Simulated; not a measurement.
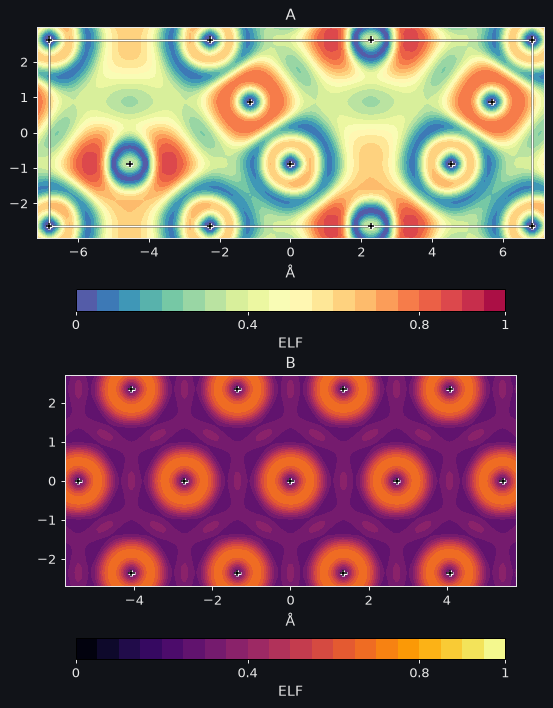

The ELF of 2 systems, each on a plane through atoms (crosses mark nuclei in the plane).

These are results of an electronic-structure code, DFT PBEsol, scalar-relativistic, plane waves, PAW, not measurements.

System 1: Ti2AlC, the (110) plane of the conventional cell. Space group P6₃/mmc; a cell that goes back to a database of computed crystals (as listed there, or changed since), not necessarily the ambient phase; computed without spin polarisation.

System 2: Ir, the (100) plane of the calculation cell. Space group Fm-3m; computed pressure about −3 GPa in this cell; computed without spin polarisation.

Q: Which map belongs to which system?

A: Panel A is system 1, Ti2AlC: the plane holds Ti, Al and C. Ti–C (2.09 Å): the ELF peaks at about 0.75 in the valence shell of C, 0.7 Å from its nucleus, and is about 0.25 at the midpoint. Panel B is system 2, Ir: the plane holds Ir. Ir–Ir (2.71 Å): the ELF is about 0.35 at the midpoint; no localised pair shows between them.

Wall time of the runs with 8 atoms in the input: PBEsol single point, 15 s on 2 threads of AMD EPYC 7R43 (Zen 3); PBEsol cell relaxation, 19 s on 2 threads of Intel Xeon 6975P-C (Granite Rapids). The times give a sense of scale, and aren't a controlled comparison. The hosts were shared with other jobs. The program was a development build.
